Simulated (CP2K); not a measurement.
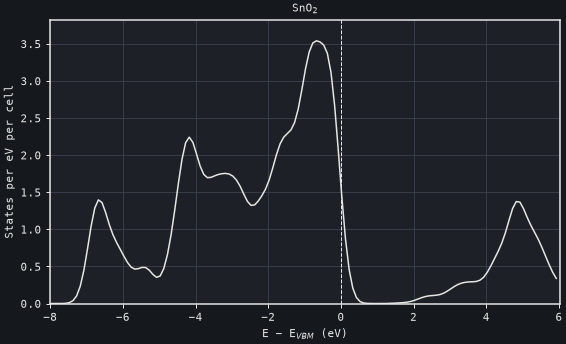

Density of states of SnO2, space group R-3m, 3 atoms in the primitive cell (a = 3.234 Å, c = 14.402 Å (hexagonal axes)). Level of theory: LDA, GTH_POTENTIALS Sn GTH-PADE-q4, O GTH-PADE-q6; TZVP-MOLOPT-PBE-GTH basis, no spin polarisation, no spin-orbit coupling, 10×10×10 k mesh; code CP2K 2026.2. Energies are counted from the top of the valence band. The DOS curve is built from the levels of the k mesh with Gaussians 0.55 eV wide, which also blur the band edges; ripples of that width can come from the mesh.

There is a gap; over the k points computed it is 1.61 eV (indirect; the smallest direct gap on the k mesh is 1.68 eV). Within the window shown, the tallest peak of the filled states lies 0.7 eV under the valence-band top, at about 3.5 states per eV and cell.

The basis of atomic orbitals isn't converged, which shifts gaps and empty levels. LDA, GGA and most meta-GGA functionals understate gaps. The cell is at −9 GPa in this functional and basis. The usual form of SnO2 is rutile.

Timing: the LDA band structure behind this (3 atoms in its input) took 47 s (wall time) on one thread of Arm Neoverse V1. Launch command: `OMP_NUM_THREADS=1 cp2k.psmp -i sno2_bands.inp -o sno2_bands.out`. The host was shared with other jobs, which can slow a run.
